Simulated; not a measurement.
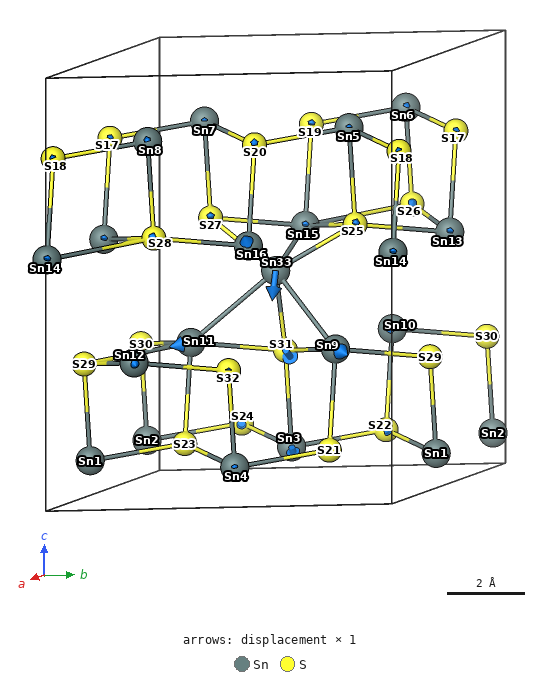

This is a relaxation of a defect cell of composition Sn₁₇S₁₆. The starting structure is drawn; blue arrows show the displacements, at their true length.

Style: ball-and-stick. Shown: the cell of the calculation (origin shifted), slightly off an axis.

Case: Sn interstitial, charge +0, atoms relaxed at the host's cell.

These are results of DFT PBE, scalar-relativistic, plane waves, PAW, not measurements. Settings: plane-wave cutoff 420 eV; k-point mesh 2 × 2 × 2; occupations gaussian; smearing width 0.01 eV; no spin polarisation; atoms relaxed in a fixed cell; force threshold 0.025 eV/Å; at most 45 steps.

Q: What happened in the run?

A: Over 14 accepted moves (17 points after the start) the energy falls by 5.270 eV per cell of the calculation. Largest force component: 7.7 eV/Å at the start, 0.012 eV/Å at the end. The line search rejected the trial steps at points 11, 14, 16 of the run, counted from 0. The largest move is that of Sn33, 0.83 Å along [1 0 −2]. By element the largest moves are Sn 0.83 Å, S 0.81 Å. The cell doesn't change. Among the contacts that change: Sn11–S31 2.684 → 3.826 Å, Sn15–Sn33 2.489 → 3.243 Å, S25–Sn33 2.431 → 3.132 Å, Sn16–Sn33 2.328 → 2.991 Å. New near contacts form, among them: Sn10–S31 (3.39 → 2.74 Å), Sn12–S31 (3.39 → 2.74 Å). Bond angles that change, for instance: Sn16–Sn33–S31 132.4° → 176.3°, Sn3–S31–Sn33 171.1° → 137.8°, S21–Sn9–Sn33 133.7° → 104.1°. Cost: 6.6 min on 4 threads of Arm Neoverse V1, on a shared host, peak memory 3.5 GiB.
